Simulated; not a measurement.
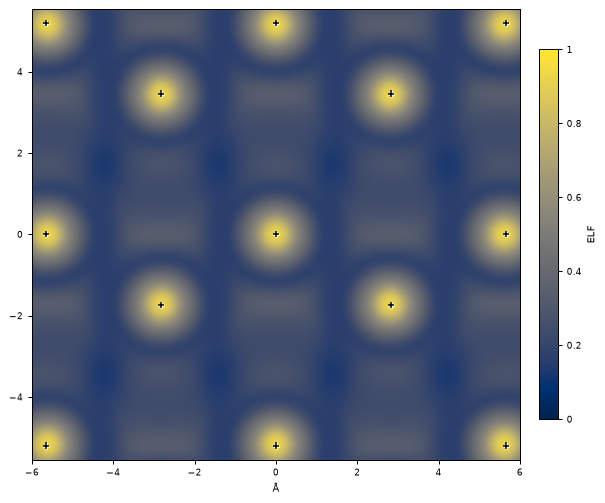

The electron localisation function on a plane through atoms (crosses mark nuclei in the plane).

Theory: Kohn-Sham DFT of a periodic cell, PBEsol, built-in PAW.

Candidates:
A. MnO, a = 3.37 Å, b = 3.37 Å, c = 5.39 Å, α = 90.00°, β = 90.00°, γ = 120.00°. Space group P6₃mc; computed pressure about −6 GPa in this cell; spin-polarised.
B. NiO2, a = 2.91 Å, b = 2.91 Å, c = 10.56 Å, α = 90.00°, β = 90.00°, γ = 120.00°. Space group P6₃/mmc; a cell that goes back to a database of computed crystals (as listed there, or changed since), not necessarily the ambient phase; not relaxed (largest force 1.0 eV/Å); computed pressure about −15 GPa in this cell; the program warned that a starting moment wasn't kept; spin-polarised, but the moments vanished.
C. Cd, a = 3.00 Å, b = 3.00 Å, c = 5.65 Å, α = 90.00°, β = 90.00°, γ = 120.00°. Space group P6₃/mmc; computed pressure about −3 GPa in this cell.

**Which system is this?**

Candidate C: Cd on the (110) plane of the conventional cell, which holds Cd. Cd–Cd (3.32 Å): the ELF is about 0.15 at the midpoint; no shared electron pair shows on this line.

Run times: 3 timed runs behind this (PBEsol single point; inputs of 2 to 6 atoms) took 0.49 to 6.8 s of wall time each, on 2 threads of AMD EPYC 9R45 (Zen 5). Launch command: `dft run input.yaml --threads 2 --pin off --max-ram 5632MiB --backend cpu --events-out ev --progress --plain --runs-dir out`. The hosts were shared with other jobs. The program was a development build.
